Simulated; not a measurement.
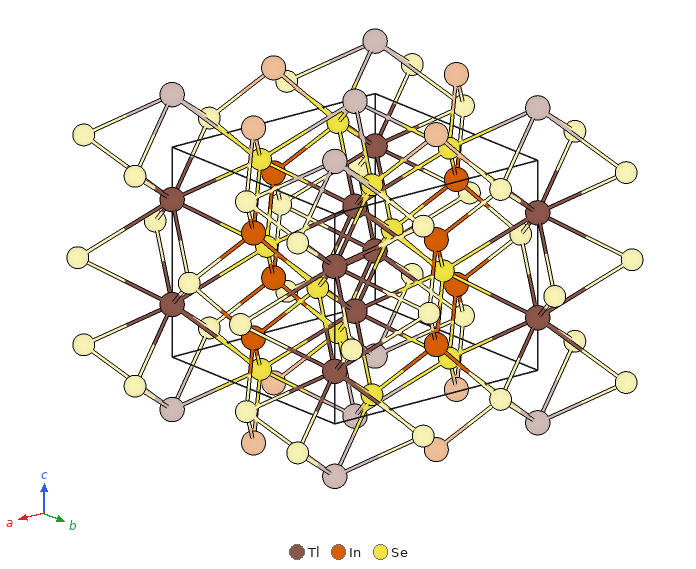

The image is a ball-and-stick drawing of a crystal, viewed from a general direction. The edges of the conventional unit cell are marked. Atoms just outside the outline that bond to atoms inside are added, in fainter colours. Cell: a = 8.039 Å, b = 8.039 Å, c = 6.872 Å, α = 90.00°, β = 90.00°, γ = 90.00°.

What structure is drawn here?

- The material is TlInSe$_{2}$.
- Its lattice is body-centred tetragonal, its space group I4/mcm (No. 140).
- Cell content 4 Tl, 4 In, 8 Se; Z = 4.
- With the cut-offs used for the sticks, the coordination is Tl 8, In 4 and Se 6.

The cell started as a structure based on an entry of the Crystallography Open Database. Relaxation method: unnamed code, DFT PBE+D3(BJ), scalar-relativistic, plane waves, PAW.

Cost: the PBE+D3(BJ) cell relaxation behind this (8 atoms in its input) took 30 s of wall time on 2 threads of AMD EPYC 9R14 (Zen 4), with a peak memory of 0.85 GiB. The host was shared, and the program was a development build.
